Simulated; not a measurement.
Here is a crystal structure:

```xyz
12
Lattice="4.9329 0.0000 0.0000 0.0000 4.9329 0.0000 0.0000 0.0000 6.4645" Properties=species:S:1:pos:R:3 pbc="T T T"
Si    4.0297    4.0297    3.2323
Si    3.3697    1.5632    1.6161
Si    0.9032    0.9032    0.0000
Si    1.5632    3.3697    4.8484
O     1.3282    1.7939    5.1715
O     0.6725    3.7947    3.5554
O     3.6047    3.1390    1.9393
O     4.2604    1.1382    0.3231
O     3.7947    0.6725    2.9091
O     3.1390    3.6047    4.5252
O     1.1382    4.2604    6.1414
O     1.7939    1.3282    1.2930
```

What would you see if this were drawn?

The stoichiometry is SiO2. The space group is P4_32_12 (No. 96); the lattice is primitive tetragonal. Content of the cell: 4 Si, 8 O (Z = 4). The polyhedra are SiO4 tetrahedra; they share corners. Si sits among four O in a tetrahedral arrangement at 1.63 Å. Around each O lie two Si in a bent arrangement at 1.63 Å. The bonds build a three-dimensional framework.

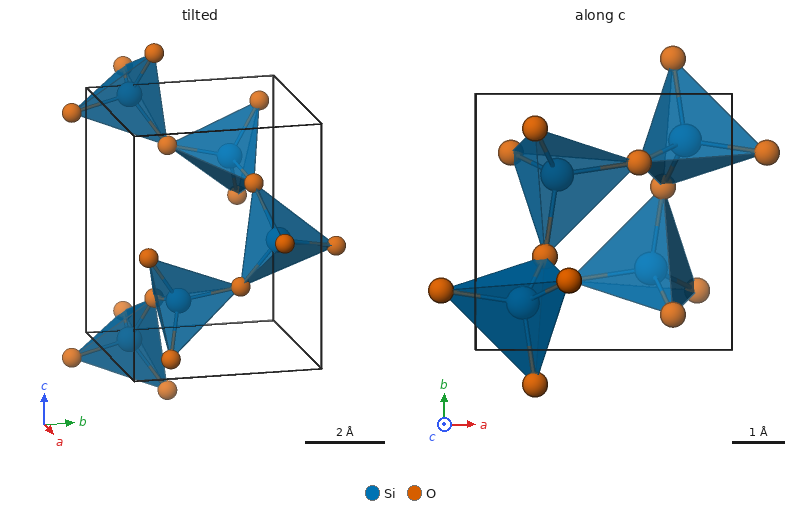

Figure: polyhedral view slightly off an axis and along the c axis. The frame is the conventional unit cell; atoms at its boundary are shown with their periodic copies. Some neighbours outside the box are added.

The starting point was a structure as deposited in the Crystallography Open Database. The atoms were relaxed in a fixed cell with DFT, PBE, plane-wave PAW, scalar-relativistic.

Cost: a run of the calculation behind this (12 atoms in its input) took 26 s of wall time on one thread of Arm Neoverse V1. The command was `dft run input.yaml --threads 1 --pin off --max-ram 2560MiB --backend cpu --events-out ev --progress --plain --runs-dir out`. The host was shared, and the program was a development build.
